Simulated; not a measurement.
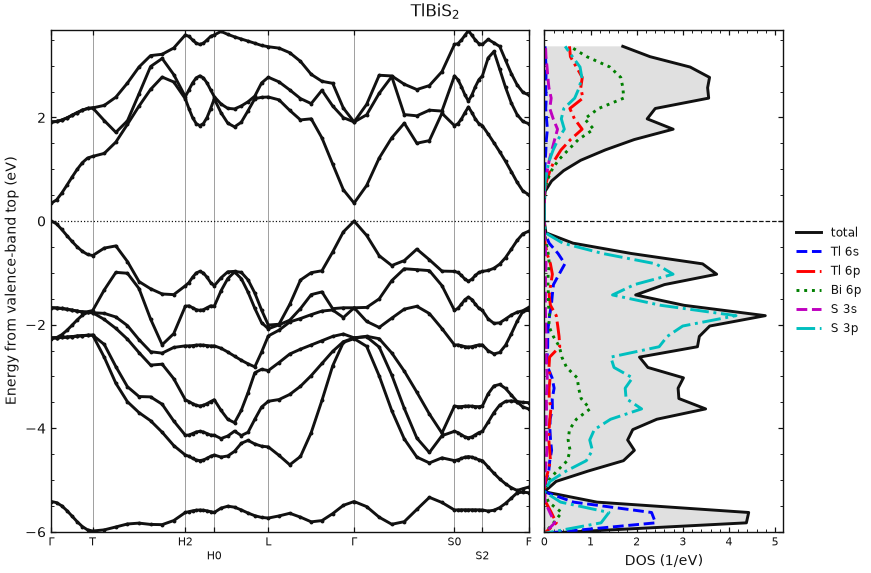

Band structure and density of states. Energies are counted from the top of the valence band. The path runs straight from each named point to the next. The partial curves are projected on Löwdin-orthogonalised atomic shells.

System: TlBiS2, space group R-3m, 4 atoms in the cell.

Space group R-3m:H (No. 166). a = 4.104 Å, b = 4.104 Å, c = 21.872 Å, α = 90.00°, β = 90.00°, γ = 120.00°
```
atom  site  symmetry       x       y       z
  Tl    3b       -3m  0.3333  0.6667  0.1667
  Bi    3a       -3m  0.0000  0.0000  0.0000
   S    6c        3m  0.0000  0.0000  0.2624
```

Computed with an electronic-structure code: DFT, PBE, PAW with the program's default frozen-core files, scalar-relativistic, no spin polarisation, 9×9×9 k mesh, Fermi-Dirac smearing of 0.03 eV.

Metal, semiconductor or insulator, and what is the gap?

Answer. The bands leave a gap. The gap along this path is 0.35 eV and direct: both edges lie at Γ.

How much do the top valence band and the lowest conduction band disperse along the path?

Answer. The top valence band spans 2.0 eV and the lowest conduction band 2.4 eV.

Spin-orbit coupling is left out, which matters for Bi and Tl.

Run time: the run behind this (4 atoms in its input) took 32 s on one thread (processor not recorded). The program was a development build.
